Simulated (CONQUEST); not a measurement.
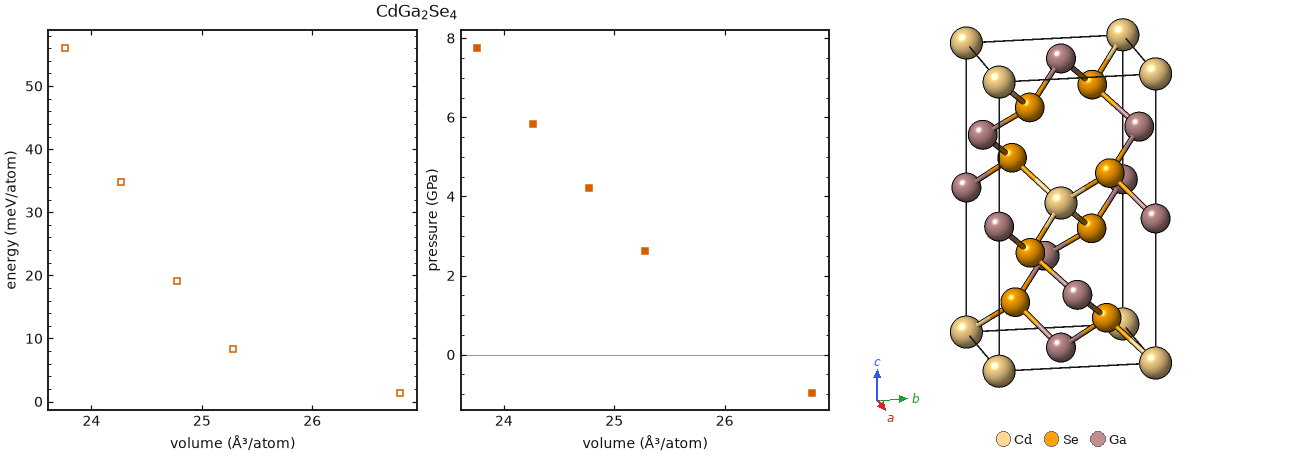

The figure shows the energy and pressure against volume for CdGa₂Se₄, space group I-4 (No. 82). The conventional cell is drawn beside the plot.

Cell as given: a = 5.743 Å, b = 5.743 Å, c = 10.730 Å, α = 90.00°, β = 90.00°, γ = 90.00°; 14 atoms.

Method: DFT in numerical atomic orbitals with pseudopotentials, no spin polarisation; energies at scaled volumes of the given cell, shape and fractions fixed, counted from the fit's minimum, third-order Birch-Murnaghan fit (CONQUEST 1.3). Level: LDA.

- k mesh: 3×3×2
- occupations: Fermi–Dirac
- smearing width: 0.05 eV
- potentials: PseudoDojo NC LDA
- program settings: basis DZP, grid points 60,60,100

The points at volume 25.78 Å³/atom and 26.29 Å³/atom are left out of the plot. What values does the calculation give there?

```json
{"volume (Å³/atom)": "25.78", "energy (meV/atom)": "2.22", "pressure (GPa)": "1.25"}
{"volume (Å³/atom)": "26.29", "energy (meV/atom)": "0.07", "pressure (GPa)": "0.14"}
```

Note: the atomic fractions, and in a volume scan the shape, are frozen while scaling, which makes layered, chain and framework solids too stiff.

Run time: the LDA equation of state behind this took 24 min (wall time) on one thread of AMD EPYC 7R43 (Zen 3). The host was shared, so the time is rough.
